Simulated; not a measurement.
Given this structure:

```yaml
crystal:
  lattice:
    - [4.96845, 0.00000, 0.00000]
    - [0.00000, 4.96845, 0.00000]
    - [0.00000, 0.00000, 2.84572]
  atoms:
    - { symbol: Ta, position: [0.50000, 0.50000, 0.50000] }
    - { symbol: Ta, position: [0.00000, 0.00000, 0.00000] }
    - { symbol: O, position: [0.21557, 0.78443, 0.50000] }
    - { symbol: O, position: [0.78443, 0.21557, 0.50000] }
    - { symbol: O, position: [0.71557, 0.71557, 0.00000] }
    - { symbol: O, position: [0.28443, 0.28443, 0.00000] }
```

Q: Say what kind of structure these coordinates give.

A: Chemical formula TaO₂. It belongs to space group P4_2/mnm (No. 136) and has a primitive tetragonal lattice. Prototype: rutile. Cell content 2 Ta, 4 O; Z = 2. Each Ta has six O and two Ta (2.00 to 2.08 Å to O, 2.85 Å to Ta). Each O has three Ta at 2.00 to 2.08 Å. The bonds build a three-dimensional framework.

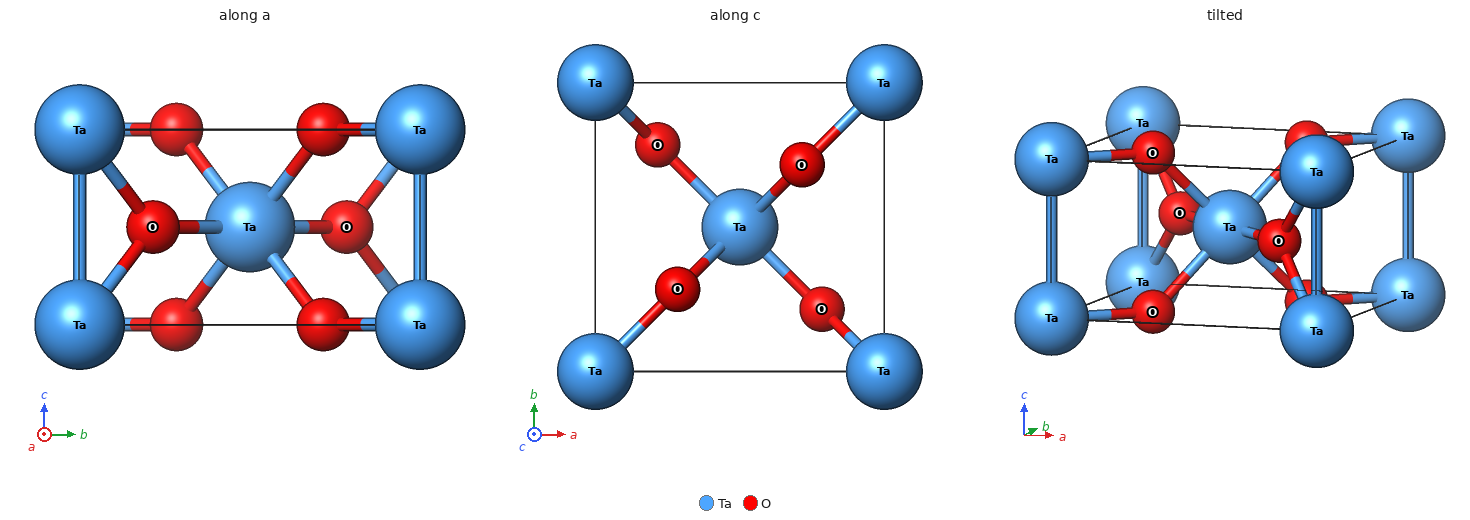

Shown here is a ball-and-stick view of the crystal, taken along the a axis, along the c axis and slightly off an axis. The frame is the conventional unit cell; atoms at its boundary are shown with their periodic copies. Colours: tantalum blue, oxygen red.

The structure was taken from a structure listed in the Materials Project. The geometry was optimised with DFT r2SCAN, scalar-relativistic, plane waves, PAW.

The r2SCAN cell relaxation behind this (6 atoms in its input) took 2.7 min (wall time) on one thread of Intel Xeon Platinum 8375C (Ice Lake), with a peak memory of 0.73 GiB. Command: `dft run input.yaml --threads 1 --pin off --max-ram 2560MiB --backend cpu --events-out ev --progress --plain --runs-dir out`. The host was shared, and the program was a development build.
